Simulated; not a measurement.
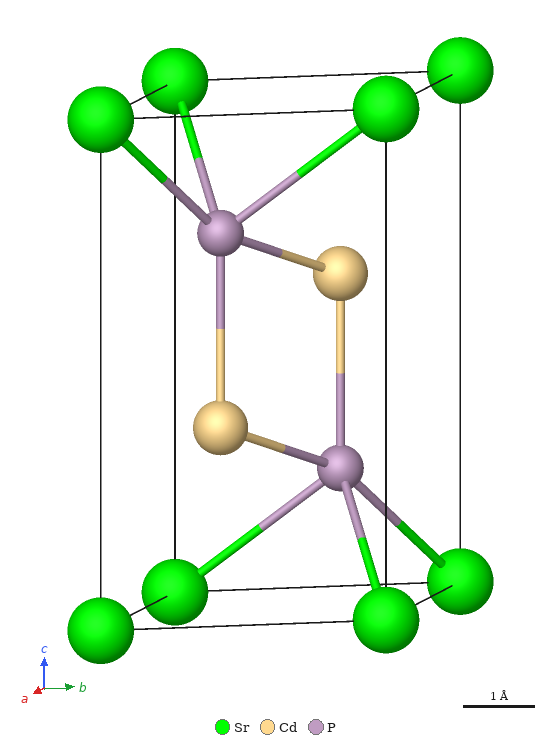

Shown here is a ball-and-stick view of the crystal, taken slightly off an axis. The parallelepiped is the conventional unit cell.

Lattice: a = 4.196 Å, b = 4.196 Å, c = 7.312 Å, α = 90.00°, β = 90.00°, γ = 120.00°.

Pairs joined by sticks: Cd–P up to 3.22 Å, P–Sr up to 3.85 Å (cut-off distances).

Question: Read off the composition.

Answer: SrCd$_{2}$P$_{2}$. The cell holds 1 Sr, 2 Cd, 2 P, counting shared atoms by their share.

Question: Name the space group.

Answer: P-3m1 (No. 164), with Sr on 1a, Cd on 2d and P on 2d.

Question: What is the topology of the bonding, in broad terms?

Answer: With all bonds counted the structure is a three-dimensional framework. Leaving out the bonds to Sr, what remains is CdP layers parallel to (001).

The model was built from a structure listed in the Materials Project. The cell was then strained or its atoms displaced on purpose. It was run through an electronic-structure code as a DFT input.

Timing: the PBEsol single point behind this (5 atoms in its input) took 4.7 s of wall time on one thread (processor not recorded). The program was a development build.
